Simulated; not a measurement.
The calculation's input:

```
crystal:
  lattice:
    - [3.6646480018, 0.0, 0.0]
    - [-1.8323240009, 3.1736782655, 0.0]
    - [0.0, 0.0, 31.9134937175]
  atoms:
    - { symbol: S, position: [0.6666666667, 0.3333333333, 0.4534955049] }
    - { symbol: Sn, position: [0.0, 0.0, 0.5] }
    - { symbol: S, position: [0.3333333333, 0.6666666667, 0.5465044951] }
  periodic: [true, true, false]
basis:
  ecutwfc: 500
kpoints:
  mp_grid: { grid: [9, 9, 1] }
hamiltonian:
  xc: r2scan
scf:
  occupations: { method: gaussian, width: 0.02 }
output:
  forces: true
  stress: true
  eigenvalues: true
  write_density: true
  write_potential: true
  elf: true
  volumetric_format: npy
relax:
  adjacent_minimum: "off"
  f_tol: 0.005
  max_steps: 50
  cell: { stress_2d_tol: 0.02 }
```

Launched as:

```sh
dft run input.yaml --threads 1 --pin off --max-ram 2560MiB --backend cpu --events-out ev --progress --plain --runs-dir out
```

The fields are those of the relaxed geometry.

Method: DFT r2SCAN, scalar-relativistic, plane waves, PAW.

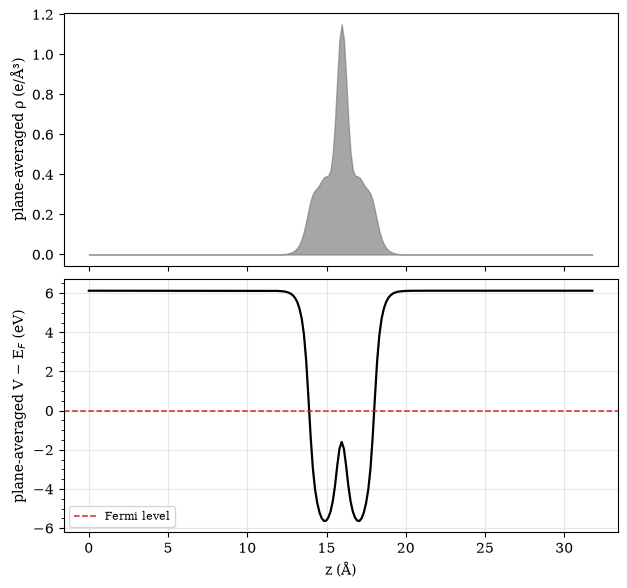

SnS2 (slab). Plane average of the electrostatic potential (local pseudopotential plus Hartree) felt by an electron and of the valence charge density (pseudo) across the slab.

The density is the valence pseudo-density of a PAW calculation; it isn't the true density close to the nuclei.

Question: How far above the Fermi level of the calculation is the vacuum level?

Answer: 6.1 eV. The slab has a gap, so where the Fermi level lies in it, or at its edge, is a convention, and this isn't a work function in the metallic sense.

Question: What are the slab's thickness and the vacuum gap?

Answer: The outermost nuclei are 2.9 Å apart, in 3 atomic planes; the rest of the cell's height, 29.0 Å, is vacuum.

Run time: the r2SCAN cell relaxation behind this (3 atoms in its input) took 2.9 min (wall time) on one thread of Intel Xeon at 2.5 GHz (Skylake/Cascade Lake), with a peak memory of 1.3 GiB. The host was shared, and the program was a development build.
